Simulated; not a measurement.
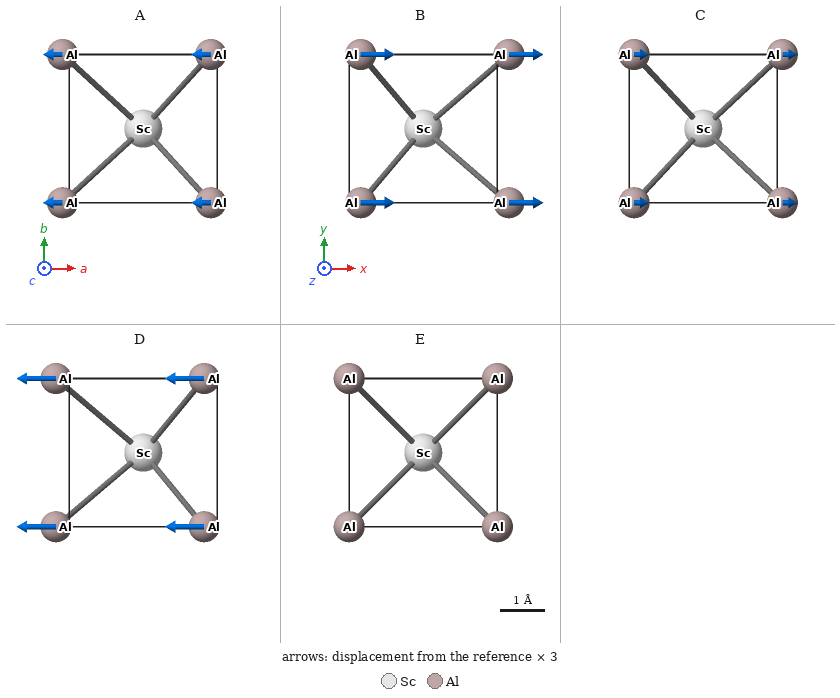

Energy scan for a crystal of ScAl (Pm-3m), in which the whole Al sublattice is shifted rigidly, along Cartesian [1 0 0], all else fixed. A ball-and-stick model of the cell of the calculation, seen along the c axis. Blue arrows: displacements from the reference.

Method: DFT r2SCAN, scalar-relativistic, plane waves, PAW. Set-up: plane-wave cutoff 500 eV; k-point mesh 14 × 14 × 14; occupations gaussian; smearing width 0.15 eV; no spin polarisation. Energies (free energies at the smearing named) are counted from the cell as listed in its source, which wasn't relaxed.

Rank the frames from lowest to highest energy.

Answer. Lowest first: E (the displacement 0.00 Å, 0.0 meV/cell), C (the displacement 0.1125 Å, 33.8 meV/cell), A (the displacement −0.15 Å, 60.1 meV/cell), B (the displacement 0.2625 Å, 183.5 meV/cell), D (the displacement −0.30 Å, 239.3 meV/cell). Over the whole scan: the lowest computed point lies at the displacement 0.00 Å (0.0 meV/cell). A fit over the points gives a curvature at zero of about 5.3 eV/Å² per cell. The well is symmetric. At the highest point the shortest interatomic distance is 2.76 Å, against 2.92 Å in the reference. The distortion takes the space group from Pm-3m to P4mm.

Run times: 9 of the runs behind this (r2SCAN single point; inputs of 2 atoms) took 25 to 53 s of wall time each (median 44 s), on one thread of Intel Xeon at 2.5 GHz (Skylake/Cascade Lake). Launch command: `dft run input.yaml --threads 1 --pin off --max-ram 2560MiB --backend cpu --events-out ev --progress --plain --runs-dir out`. The hosts were shared, and the program was a development build.
